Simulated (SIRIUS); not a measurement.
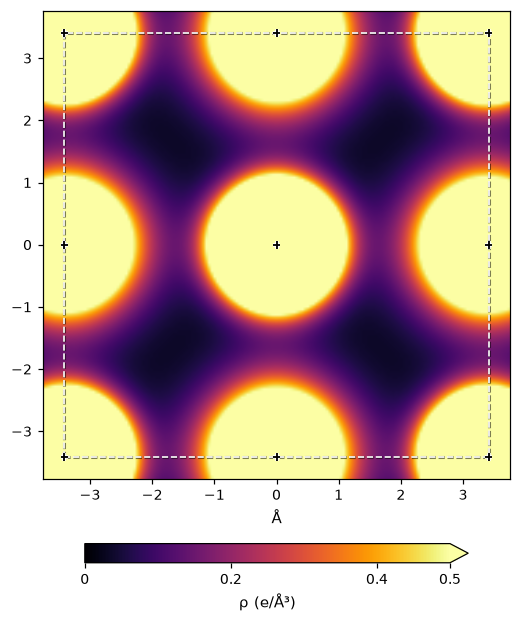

The electron density on a plane through atoms (crosses mark nuclei in the plane).

Method: Kohn-Sham DFT of a periodic cell, PBEsol, all-electron FP-LAPW in SIRIUS.

Candidates:
A. BaTe, a = 6.82 Å, b = 6.82 Å, c = 6.82 Å, α = 90.00°, β = 90.00°, γ = 90.00°. Space group Fm-3m.
B. Ni, a = 2.45 Å, b = 2.45 Å, c = 4.07 Å, α = 90.00°, β = 90.00°, γ = 120.00°. Space group P6₃/mmc; a cell that goes back to a database of computed crystals (as listed there, or changed since), not necessarily the ambient phase; spin-polarised.
C. Si, a = 4.74 Å, b = 4.74 Å, c = 2.66 Å, α = 90.00°, β = 90.00°, γ = 90.00°. Space group I4₁/amd; a cell that goes back to a database of computed crystals (as listed there, or changed since), not necessarily the ambient phase.

> Which system is this?

Candidate A: BaTe on the (100) plane of the conventional cell, which holds Ba and Te. Ba–Te (3.41 Å): ρ at the midpoint is about 0.15 e/Å³.

Wall times with 2 atoms in the input: PBEsol single point (2 runs), 39 to 73 s each; PBEsol band structure, 98 s. They ran on one thread of Arm Neoverse V2. Each time covers all that its run computed. The hosts were shared with other jobs.
